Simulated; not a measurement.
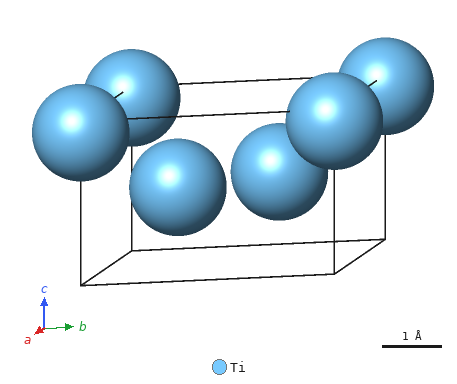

A spheres-only rendering, viewed slightly off an axis. The edges of the unit cell are marked.

What is the number of atoms per cell?

3 (titanium), counting shared atoms by their share.

What pseudo-symmetry does the cell have?

It is a distorted form of a primitive hexagonal structure, space group P6/mmm (No. 191) within 0.60 Å: ω phase (AlB₂-like).

Starting structure: a structure listed in the Materials Project. The cell was then strained or its atoms displaced on purpose. The program was used for an electronic-structure calculation on it.

At this level of theory the cell isn't at rest (force components up to 1.1 eV/Å), so its distances can differ from those at equilibrium, the more so the softer the solid.

The PBE single point behind this (3 atoms in its input) took 2.4 min on one thread (processor not recorded). The program was a development build.
